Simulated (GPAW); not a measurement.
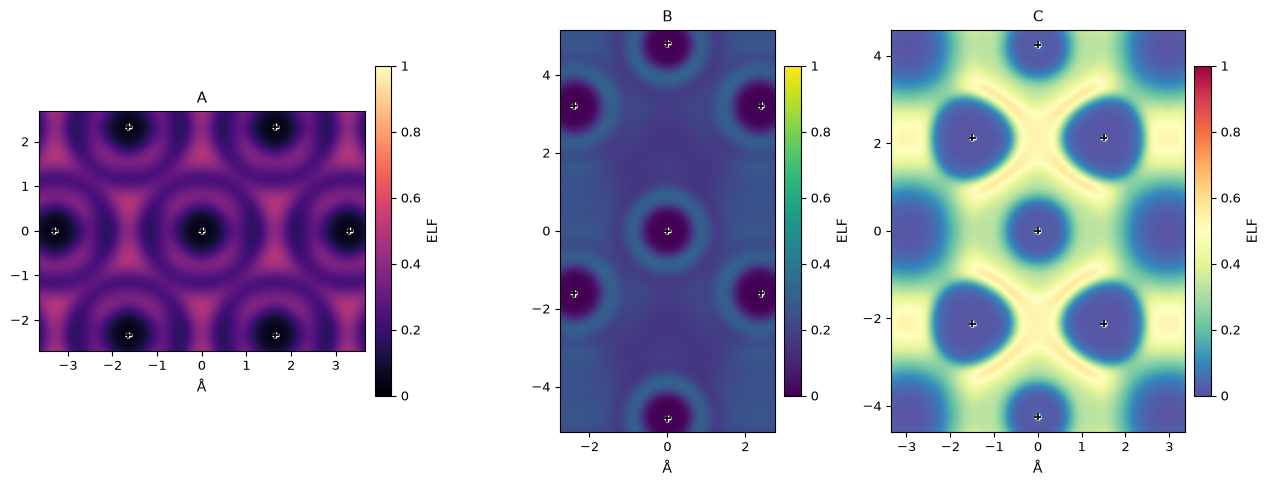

The ELF of 3 systems, each on a plane through atoms (crosses mark nuclei in the plane).

Theory: Kohn-Sham DFT of a periodic cell, PBEsol, PAW data sets made by gpaw-setup for the functional in GPAW.

System 1: Al2Au, the (101) plane of the conventional cell. Space group Fm-3m.

System 2: AgRh, the (110) plane of the conventional cell. Space group P-6m2; a structure from a database of computed crystals, not necessarily the ambient phase; computed pressure about −10 GPa in this cell.

```
Ag Rh
1.0
     2.77759    0.00000    0.00000
    -1.38879    2.40546    0.00000
     0.00000    0.00000    4.80860
Ag Rh
1 1
Direct
  0.00000 0.00000 0.50000
  0.66667 0.33333 0.00000
```

System 3: Ta, the (11̄0) plane of the conventional cell. Space group Im-3m; computed pressure about −4 GPa in this cell.

Which map belongs to which system?

Panel A is system 3, Ta: the plane holds Ta. Ta–Ta (2.86 Å): the ELF is about 0.30 at the midpoint: no shared electron pair shows on this line. Panel B is system 2, AgRh: the plane holds Ag and Rh. Ag–Rh (2.89 Å): the ELF is about 0.20 at the midpoint (no shared electron pair shows on this line). Panel C is system 1, Al2Au: the plane holds Au and Al. Al–Au (2.60 Å): the ELF is about 0.45 at the midpoint.

Timing: 3 timed runs behind this (PBEsol single point) took 18 to 44 s of wall time each, on one thread of Arm Neoverse V1 or Arm Neoverse V2. The hosts were shared with other jobs.
